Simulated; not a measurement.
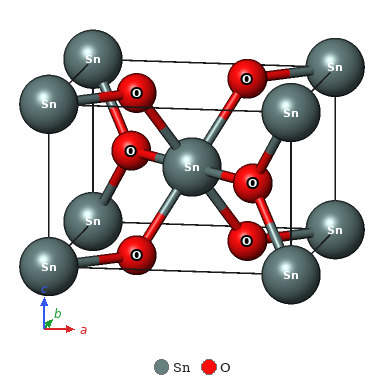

System: SnO₂, space group P4_2/mnm (No. 136). The picture shows the cell.

Structure:
```
CELL_PARAMETERS angstrom
4.82719 0.00000 0.00000
0.00000 4.82719 0.00000
0.00000 0.00000 3.23815
ATOMIC_POSITIONS crystal
Sn 0.50000 0.50000 0.50000
Sn 0.00000 0.00000 0.00000
O 0.19342 0.80658 0.50000
O 0.80658 0.19342 0.50000
O 0.30658 0.30658 0.00000
O 0.69342 0.69342 0.00000
```

One of the inputs:
```
crystal:
  lattice:
    - [4.8271903507, 0.0, 0.0]
    - [0.0, 4.8271903507, 0.0]
    - [0.0, 0.0, 3.2381522498]
  atoms:
    - { symbol: Sn, position: [0.5, 0.5, 0.5] }
    - { symbol: Sn, position: [0.0, 0.0, 0.0] }
    - { symbol: O, position: [0.1934234765, 0.8065765235, 0.5] }
    - { symbol: O, position: [0.8065765235, 0.1934234765, 0.5] }
    - { symbol: O, position: [0.3065765235, 0.3065765235, 0.0] }
    - { symbol: O, position: [0.6934234765, 0.6934234765, 0.0] }
basis:
  ecutwfc: 420
kpoints:
  mp_grid: { grid: [6, 6, 8] }
hamiltonian:
  xc: pbe
scf:
  occupations: { method: gaussian, width: 0.02 }
output:
  forces: true
  stress: true
  eigenvalues: true
```

Command:
```bash
dft run input.yaml --threads 1 --pin off --max-ram 2560MiB --backend cpu --events-out ev --progress --plain --runs-dir out
```

Calculation: energy, stress and cell of a relaxed crystal along a series of strains, atoms and what the cell freedom names relaxed within the symmetry; stress is positive in compression; plane waves with PAW datasets, Γ-centred k mesh; energies extrapolated to zero smearing. Level: PBE, no spin polarisation.

wave cutoff 420 eV; k mesh 6×6×8; occupations Gaussian; smearing width 0.02 eV; strain kind uniaxial along c; cell freedom lengths a and b free, angles held.

What does the calculation give for the energy change and stress zz against strain? The strain takes the values −4.5, −3.0, −1.5, 0.0, 1.5, 3.0, 4.5 %.

The energy rises on both sides of the starting structure, which is therefore the lowest of these points. The energy change is 25.13 meV/atom at strain −4.5 % and 20.00 meV/atom at 4.5 %; the lowest computed point is at strain 0.0 % (0.00 meV/atom), and no other minimum shows. The stress zz falls from 14.52 GPa at strain −4.5 % to −11.04 GPa at 4.5 %, and changes sign near 0.0 %.

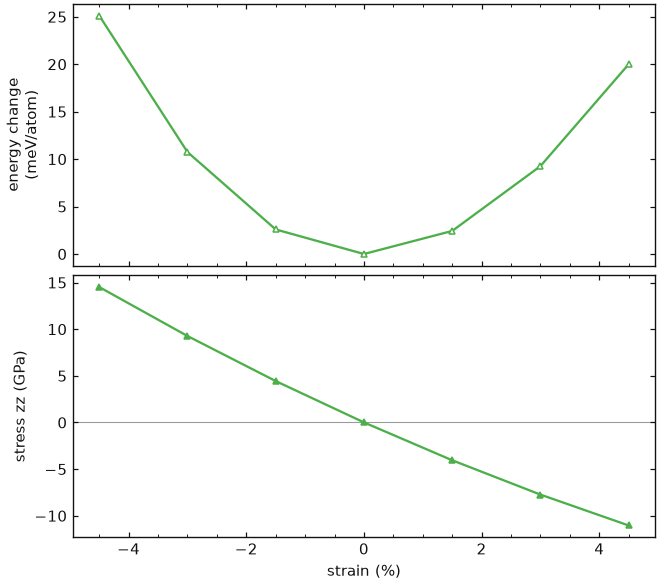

Note: a crossing between the sampled k points may be missed.

Wall times with 6 atoms in the input: PBE single point, 4.2 s; PBE cell relaxation (6 runs), 25 to 33 s each. They ran on one thread of AMD EPYC 7R13 (Zen 3). Each time covers all that its run computed. The hosts were shared, and the program was a development build.
